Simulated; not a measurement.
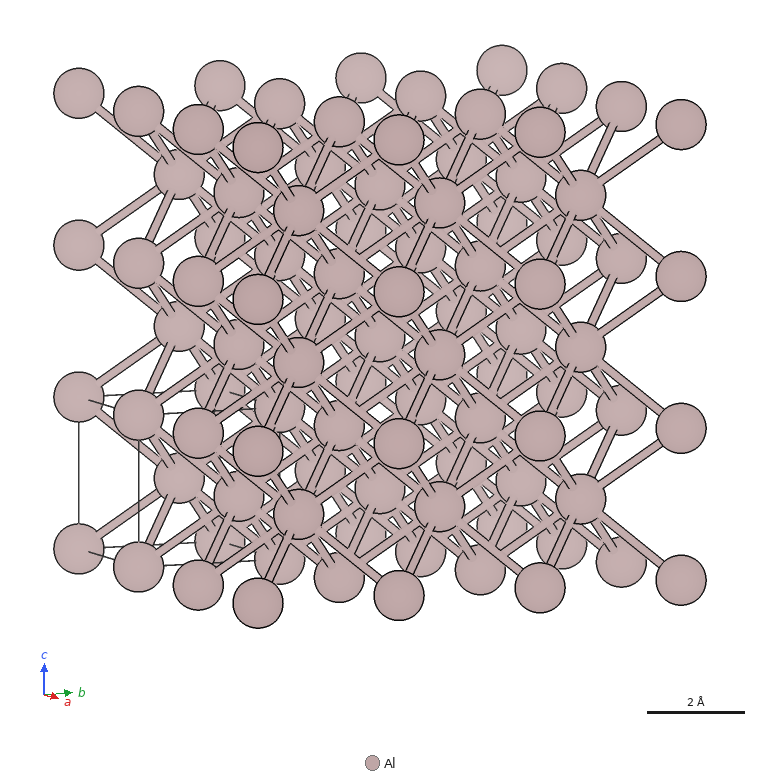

The input geometry (ball-and-stick view of the cell 2 times as large as that of the calculation, set on its symmetry axes, repeated 3 × 3 × 3, seen slightly off an axis). An atom can appear more than once, as a periodic image. Near neighbours in the periodic cell (some may lie outside the picture): Al has 8 Al at 2.76 Å.

# Geometry relaxation of Al

System: Al (Im-3m, 1 atom in the cell).
Method: DFT PBEsol, scalar-relativistic, plane waves, PAW, no spin polarisation.

The structure derives from a Materials Project entry.

## What the program printed
```
Engine: dft, aarch64-unknown-linux-gnu
Pseudopotentials: kind: paw
Pseudopotential: Al, paw, valence charge 3, recommended cutoff 420 eV (normal), Al.paw
Functional definition: PBEsol
  exchange = pbesol_x
  correlation = pbesol_c
Crystal: 1 atoms, lattice volume = 16.116 Å³
Basis set: ecut = 420 eV, 321 PW (Γ), exchange–correlation on 40×40×40 points (8 copies of the dense FFT grid, shifted against one another)
Bands: 6, of which v1, the nominal top of the filled ones, is band 2 counted from 1 (1 counted from 0)
Symmetry: 48 space group operations
Space group: Im-3m (ITA 229), of the structure as read, at distance tolerance 2.5e-5 Å
k-points: 195 of 5832
Non-local potential: Al, projectors of the file, l = 0: 2, l = 1: 2, l = 2: 1
PAW form: soft (Blöchl's): semilocal exchange-correlation on the pseudo side does not see the compensation charge
PAW frozen core: Al, regenerated for the run's functional, and the local potential with it (the file was generated under x = pbe(κ = 0.804, μ = 0.2195149727645171), c = pbe(β = 0.06672455060314922))
PAW one-centre angular grid: Al, 110 points (default); XC on 64 Gauss nodes
Initial density: superposition of atomic densities (neutral atoms: chi_scale 0, normalization atom), corrected by the library's trained network
Initial wavefunctions: pseudopotential atomic-orbital guess
Functional: x = pbesol(κ = 0.804, μ = 0.12345679012345678), c = pbesol(β = 0.046)
SCF iter   1: F=—  HF=-524.449419 eV  |F-HF|=—  |Δ(HF+E_count)|=         —  Δρ=4.25e-4  dr2=6.38e-6  ethr=1.77e-3  ⟨swp⟩=4.7  Hψ=10265  notcnv=0
preconditioner: auto → none  [metal: Δε(μ)=0.010 eV  Ē_g=13.417 eV  σ=0.100 eV  W_gap=0.06  n_scr=0 (ndim 8)  ℏωp=16.0 eV  f_vac=0.000  D(μ)=0.39/eV (n_scr^D=0)]
SCF iter   2: F=—  HF=-524.449426 eV  |F-HF|=—  |Δ(HF+E_count)|=   7.28e-6  Δρ=2.14e-4  dr2=1.52e-6  ethr=2.13e-7  ⟨swp⟩=2.0  Hψ=3016  notcnv=0
iter 3 did not close the SCF: its close was put off for the readings that it lacked (scf_convergence_deferred on its scf_iter line)
SCF iter   3: F=-524.449427 eV  HF=-524.449427 eV  |F-HF|=7.72e-9  |Δ(HF+E_count)|=   7.17e-7  Δρ=1.29e-5  dr2=2.31e-8  ethr=5.07e-8  ⟨swp⟩=2.0  Hψ=1386  notcnv=0
iter 4 did not close the SCF: its close was put off for the readings that it lacked (scf_convergence_deferred on its scf_iter line)
SCF iter   4: F=-524.449427 eV  HF=-524.449427 eV  |F-HF|=8.75e-11  |Δ(HF+E_count)|=   6.83e-9  Δρ=1.17e-6  dr2=5.29e-11  ethr=7.69e-10  ⟨swp⟩=1.2  Hψ=1137  notcnv=0
iter 5 did not close the SCF: its close was put off for the readings that it lacked (scf_convergence_deferred on its scf_iter line)
SCF iter   5: F=-524.449427 eV  HF=-524.449427 eV  |F-HF|=1.25e-12  |Δ(HF+E_count)|=  7.14e-11  Δρ=1.40e-7  dr2=8.16e-13  ethr=1.76e-12  ⟨swp⟩=1.8  Hψ=1340  notcnv=0
SCF iter   6: F=-524.449427 eV  HF=-524.449427 eV  |F-HF|=0.00e0  |Δ(HF+E_count)|=  1.25e-12  Δρ=9.01e-9  dr2=2.49e-15  ethr=1.00e-12  ⟨swp⟩=3.9  Hψ=4423  notcnv=0
SCF 1 converged in 6 iterations: F = -524.449427 eV  dr2 = 2.49e-15
  greatest PAW one-centre occupation: 0.466 electrons in one spin orbital (limit 2), on the Al atom at site 0 (counted from 0), in its partial waves of l = 0
relax step   1: F+E_penalty+E_count = -524.44942652 eV  Δ(F+E_penalty+E_count) = +0.000e0 eV  max|allowed force component| = 0.000e0 eV/Å  Δτ_max = 0.0000 Å  P = +2.268 GPa  Ω = 16.116 Å³  (6 SCF iters, accepted)
Crystal: 1 atoms, lattice volume = 16.583 Å³
Initial density: handed on by an earlier stage of this run
Initial wavefunctions: those handed on with the density
iter 1 solved again at ethr=3.24e-6 eV; its pass at ethr=3.10e-3 eV (dr2=9.72e-5 eV) is discarded
SCF iter   1: F=—  HF=-524.452643 eV  |F-HF|=—  |Δ(HF+E_count)|=         —  Δρ=7.53e-4  dr2=1.08e-4  ethr=3.24e-6  ⟨swp⟩=2.3  Hψ=12006  notcnv=0
preconditioner: auto → none  [metal: Δε(μ)=0.047 eV  Ē_g=13.174 eV  σ=0.100 eV  W_gap=0.25  n_scr=0 (ndim 8)  ℏωp=15.8 eV  f_vac=0.000  D(μ)=0.34/eV (n_scr^D=0)]
SCF iter   2: F=—  HF=-524.452550 eV  |F-HF|=—  |Δ(HF+E_count)|=   9.26e-5  Δρ=3.52e-4  dr2=2.33e-5  ethr=3.24e-6  ⟨swp⟩=1.0  Hψ=1170  notcnv=0
SCF iter   3: F=-524.452531 eV  HF=-524.452531 eV  |F-HF|=6.10e-10  |Δ(HF+E_count)|=   1.88e-5  Δρ=6.24e-6  dr2=4.06e-9  ethr=3.33e-9  ⟨swp⟩=6.2  Hψ=6746  notcnv=0
SCF 2 converged in 3 iterations: F = -524.452531 eV  dr2 = 4.06e-9
relax step   2: F+E_penalty+E_count = -524.45253143 eV  Δ(F+E_penalty+E_count) = -3.105e-3 eV  max|allowed force component| = 0.000e0 eV/Å  Δτ_max = 0.0000 Å  P = +0.018 GPa  Ω = 16.583 Å³  energy of the carried Pulay correction = -1.528e-4 eV  (3 SCF iters, dr2 threshold 1.00e-7 eV, accepted)
Initial wavefunctions: pseudopotential atomic-orbital guess (no wavefunctions were taken with the density)
iter 1 solved again at ethr=5.35e-10 eV; its pass at ethr=3.10e-3 eV (dr2=1.61e-8 eV) is discarded
SCF iter   1: F=—  HF=-524.452715 eV  |F-HF|=—  |Δ(HF+E_count)|=         —  Δρ=2.51e-5  dr2=1.18e-8  ethr=5.35e-10  ⟨swp⟩=3.2  Hψ=14054  notcnv=0
preconditioner: auto → none  [metal: Δε(μ)=0.045 eV  Ē_g=13.173 eV  σ=0.100 eV  W_gap=0.24  n_scr=0 (ndim 8)  ℏωp=15.8 eV  f_vac=0.000  D(μ)=0.34/eV (n_scr^D=0)]
SCF iter   2: F=—  HF=-524.452725 eV  |F-HF|=—  |Δ(HF+E_count)|=   9.32e-6  Δρ=1.25e-5  dr2=2.87e-9  ethr=3.94e-10  ⟨swp⟩=1.0  Hψ=1170  notcnv=0
SCF iter   3: F=-524.452725 eV  HF=-524.452725 eV  |F-HF|=3.87e-12  |Δ(HF+E_count)|=   2.16e-9  Δρ=2.87e-7  dr2=6.61e-12  ethr=1.00e-12  ⟨swp⟩=4.0  Hψ=4110  notcnv=0
SCF 3 converged in 3 iterations: F = -524.452725 eV  dr2 = 6.61e-12
relax step   3: F+E_penalty+E_count = -524.45272464 eV  Δ(F+E_penalty+E_count) = -1.932e-4 eV  max|allowed force component| = 0.000e0 eV/Å  Δτ_max = 0.0000 Å  P = +0.041 GPa  Ω = 16.583 Å³  stress off target by 4.08e-2 GPa  SCF on the basis re-selected at this cell (its energy is not comparable with the rows above)  (3 SCF iters)
```

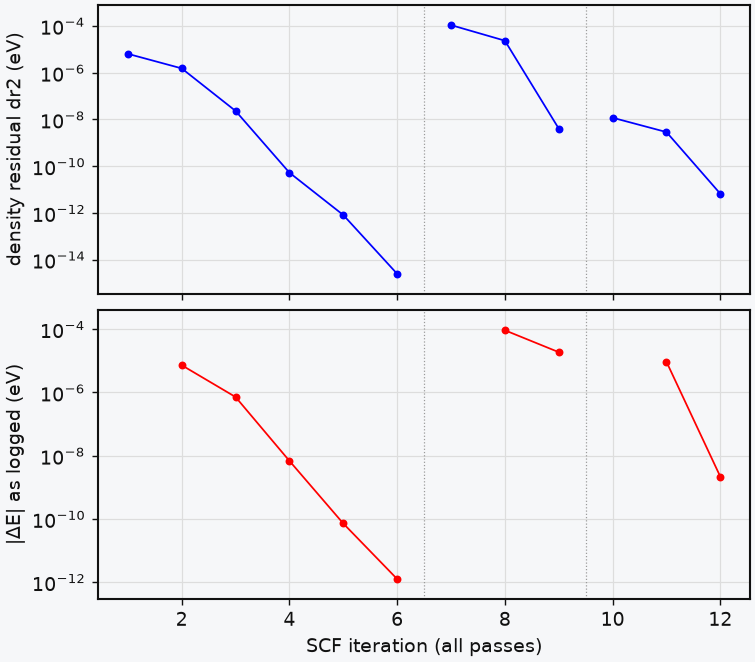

Convergence of the self-consistent field: density residual dr2 and size of the energy change against the SCF iteration. The dotted lines part the SCF passes of the relaxation: geometry steps, rejected trials and re-solves on a re-selected basis. The passes take 6, 3 and 3 iterations.

```
basis re-selected at this cell: Δ(F+E_penalty+E_count) = -1.932e-4 eV, ΔP = +0.023 GPa vs the last step (what re-selecting the basis moved, of the pressure what is left beyond the Pulay correction that the steps carried, after the strain that the cell walked since its last selection, with what the two solves' SCF thresholds leave and, on support functions, any second-order correction that the steps lacked; it is no measure of the basis error at this ecutwfc). This SCF's stress stands 4.08e-2 GPa from its target on what of the cell is left free (relax.cell.stress_tol is 5.00e-2 GPa) and its largest allowed force component is 0.00e0 eV/Å (relax.f_tol is 5.00e-3 eV/Å): within both
SCF converged after 3 iterations
Free energy (F): -524.452725 eV
Harris-Foulkes:  -524.452725 eV  (|F-HF|=3.87e-12)
Internal energy: -524.451026 eV  (E = F + TS)
E sigma→0 (E₀):  -524.451875 eV
Entropy (-TS):   -0.001699 eV (-1.699 meV/atom)
Fermi energy:    7.840490 eV
--- Per-component energies (eV) ---
  E_band       = 10.350304
  E_kinetic    = 22.675394
  E_local      = 9.701016  (includes V_loc(G=0)·N_el)
  E_nonlocal   = 10.552700
  E_hartree    = 0.064251
  E_xc         = -39.362226
  E_vxc        = -29.090424  (∫ρ·V_xc dr)
  E_paw        = -454.704013  (= ΣΔE_a)
  E_vpaw       = -3.616881  (= ΣTr[D̂ρ^β])
  E_aug_tail   = -0.000002  (compensation charges beyond the density's cutoff)
  E_ewald      = -73.397285
  E_core_change = 0.019139  (= ΣΔE_core)
  E_smearing   = -0.001699  (= −TS)
  E_closure    = 0.000000  (closes the sum)
  Σ components = -524.452725   (vs F -524.452725, Δ=0.00e0)
--- Forces (eV/Å), atoms counted from 1 ---
  atom   1  Al     0.00000000    -0.00000000     0.00000000
  max |Σ_I F_I| component: 5.78e-33 eV/Å
--- Stress (GPa, compression-positive) ---
        0.040818       0.000000       0.000000
        0.000000       0.040818      -0.000000
       -0.000000       0.000000       0.040818
  P = ⅓ Tr σ = 0.0408 GPa (0.408 kbar)
--- Band table (eV; the first three rows and the last of 195) ---
  k-point 0: bands = ["-3.2522", "20.9446", "20.9446", "20.9446", "22.4211", "22.4211"]
  k-point 1: bands = ["-3.1637", "19.8181", "20.2772", "20.5876", "22.0460", "22.8860"]
  k-point 2: bands = ["-2.8986", "17.7251", "19.3075", "19.7908", "21.2498", "22.3220"]
  k-point 194: bands = ["9.6908", "9.6908", "9.6908", "10.8043", "10.8043", "13.3553"]
--- Relaxed structure (2 steps of the walk, 2 accepted, 1 SCFs on fresh bases) ---
  F+E_penalty+E_count = -524.45272464 eV   max|allowed force component| = 0.000e0 eV/Å   (the final SCF, on the basis selected at the relaxed cell)
  cell:  # Å, volume = 16.5826 Å³
    - [-1.6064390038731333, 1.6064390038731333, 1.6064390038731333]
    - [1.6064390038731333, -1.6064390038731333, 1.6064390038731333]
    - [1.6064390038731333, 1.6064390038731333, -1.6064390038731333]
  atoms:
    - { symbol: Al, position: [0.0, 0.0, 0.0] }
```

## Trajectory as extended XYZ (Å, eV, eV/Å), 3 frames, from step=1 to step=3
```
1
Lattice="-1.5912 1.5912 1.5912 1.5912 -1.5912 1.5912 1.5912 1.5912 -1.5912" Properties=species:S:1:pos:R:3:forces:R:3 step=1 energy=-524.44943 pressure_GPa=2.27
Al    0.0000    0.0000    0.0000    0.0000   0.0000   0.0000
1
Lattice="-1.6064 1.6064 1.6064 1.6064 -1.6064 1.6064 1.6064 1.6064 -1.6064" Properties=species:S:1:pos:R:3:forces:R:3 step=2 energy=-524.45253 pressure_GPa=0.02
Al    0.0000    0.0000    0.0000    0.0000   0.0000   0.0000
1
Lattice="-1.6064 1.6064 1.6064 1.6064 -1.6064 1.6064 1.6064 1.6064 -1.6064" Properties=species:S:1:pos:R:3:forces:R:3 step=3 energy=-524.45272 pressure_GPa=0.04
Al    0.0000    0.0000    0.0000    0.0000   0.0000   0.0000
```

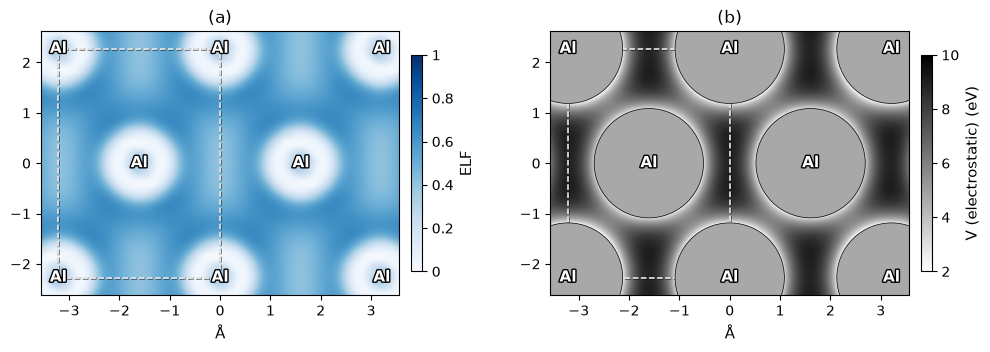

(a) electron localisation function; (b) electrostatic potential energy of an electron on the (011̄) plane of the conventional cell. Grey discs, where drawn, cover atomic cores. Al–Al (2.78 Å): the ELF peaks at about 0.65 between the atoms. Outside the cores the potential energy rises away from the atoms and is highest about 1.7 Å from the nearest atoms; outside the discs it spans about 7 eV, and its zero is arbitrary. In a PAW calculation such maps are meaningful between the atoms, not at the nuclei.

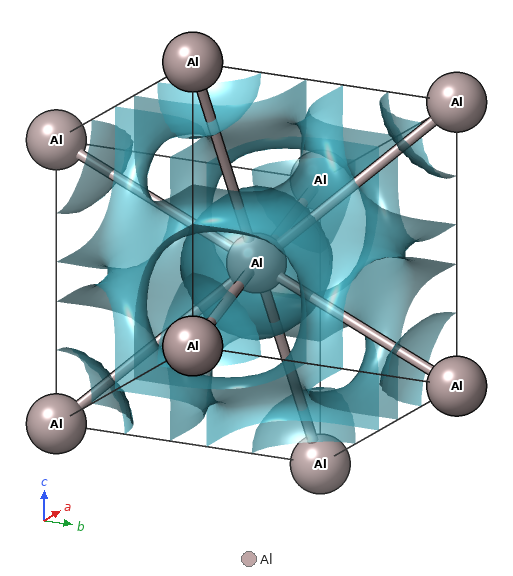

Isosurface of the ELF at 0.45 (cyan), seen at an oblique angle. Only the valence region is drawn (cores and ρ < 0.01 e/Å³ removed). Sticks mark near contacts. The outline is the cell set on symmetry axes. The ELF exceeds this value in one network that runs through the whole crystal, counted in one cell of 2 atoms. Profiles from the grid: Al–Al (2.78 Å): the ELF peaks at about 0.65 between the atoms.

The run was set up as follows.

## Input
```yaml
crystal:
  lattice:
    - [-1.59121869, 1.59121869, 1.59121869]
    - [1.59121869, -1.59121869, 1.59121869]
    - [1.59121869, 1.59121869, -1.59121869]
  atoms:
    - { symbol: Al, position: [0.0, 0.0, 0.0] }
basis:
  ecutwfc: 420
kpoints:
  mp_grid: { grid: [18, 18, 18] }
hamiltonian:
  xc: pbesol
scf:
  occupations: { method: gaussian, width: 0.1 }
output:
  forces: true
  stress: true
  eigenvalues: true
  write_density: true
  write_potential: true
  elf: true
  volumetric_format: npy
relax:
  adjacent_minimum: "off"
  f_tol: 0.005
  max_steps: 80
  cell: { stress_tol: 0.05 }
```

Command:
```bash
dft run input.yaml --threads 2 --pin off --max-ram 5120MiB --backend cpu --events-out ev --progress --plain --runs-dir out
```

## Summary

| quantity | value |
| --- | --- |
| outcome | converged |
| space group (tolerance 0.01 Å) | Im-3m (229) |
| electrons treated | 3 |
| free energy | −524.4527 eV |
| Fermi energy | 7.840 eV |
| gap on the k-point mesh | none (metallic) |
| pressure | 0.04 GPa |
| final volume | 16.58 Å³ |
| largest force (length of the vector) at the end | under 0.001 eV/Å |
| final cell | a = 2.782 Å, b = 2.782 Å, c = 2.782 Å, α = 109.47°, β = 109.47°, γ = 109.47° |
| hardware | 2 threads of Arm Neoverse V2, 24 GiB of memory available, shared host |
| wall time | 2.1 s (CPU time 4 s) |
| peak memory | 0.28 GiB |
